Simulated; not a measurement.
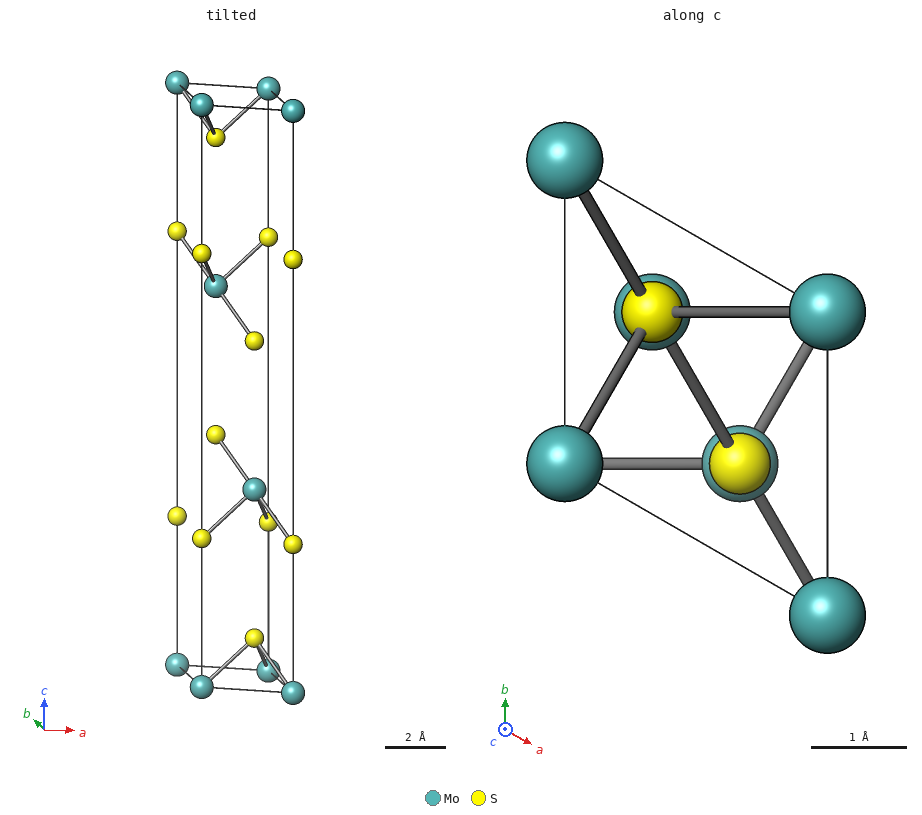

Structure drawing (ball-and-stick), viewed slightly off an axis and along the c axis. Lines trace the edges of the conventional unit cell. Cell: a = 3.19 Å, b = 3.19 Å, c = 20.29 Å, α = 90.00°, β = 90.00°, γ = 120.00°.

The structure comes from a structure as deposited in the Crystallography Open Database. Earlier steps of the study may have refined or changed the cell and positions. The program was used for an electronic-structure calculation on it.

> What is this?

Formula: MoS2. It is rhombohedral (trigonal R), space group R-3m (No. 166). Type of structure: cadmium chloride (CdCl₂) type. In the cell are 3 Mo, 6 S, which makes 3 formula units. Each Mo atom is coordinated by six S in a distorted octahedral arrangement at about 2.4 Å. The neighbours of S are three Mo in a trigonal pyramidal arrangement at about 2.4 Å. Some metal-metal contacts may not be counted. The contacts within bonding distance build MoS2 layers parallel to (001).

Run with an electronic-structure code, DFT r2SCAN, scalar-relativistic, plane waves, PAW and these settings: an energy cutoff of 500 eV, k-points about 0.13 Å⁻¹ apart, Gaussian smearing of 0.1 eV, no spin polarisation.

> What is the electronic character?

No gap: in this calculation bands cross the Fermi level.

> Give the Bader charge of each element.

Mo +1.39 e; S -0.70 e.

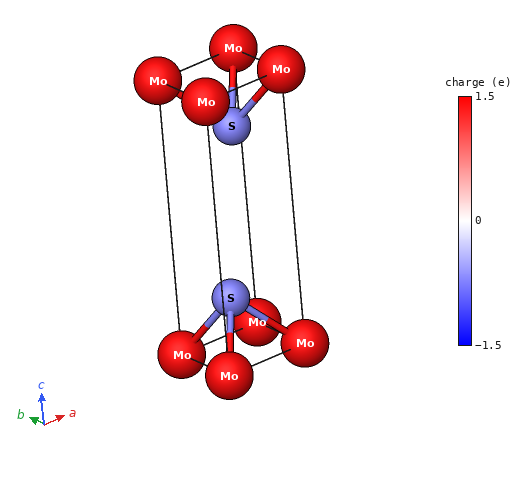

The atoms coloured by those charges. The run's cell of 3 atoms is drawn in a reduced setting, so axes and origin can differ from the first picture.

> Is this an equilibrium geometry for the method given?

No. The largest force is 0.23 eV/Å, on S. The pressure is -1.1 GPa, so the cell would contract. The stress isn't hydrostatic: its largest component is 2.8 GPa in size.

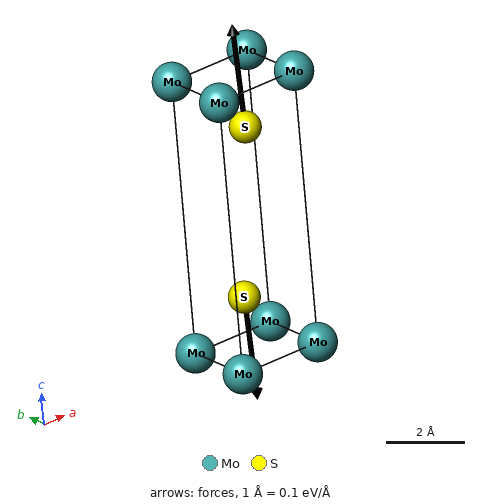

The forces as arrows. The run's cell of 3 atoms is drawn in a reduced setting, so axes and origin can differ from the first picture.

Time and hardware: the r2SCAN single point behind this (3 atoms in its input) took 2.3 min of wall time on one thread of Intel Xeon at 2.7 GHz, with a peak memory of 1.3 GiB. Launch command: `dft run input.yaml --threads 1 --pin off --max-ram 2560MiB --backend cpu --events-out ev --progress --plain --runs-dir out`. The host was shared, so the time is rough. The program was a development build.
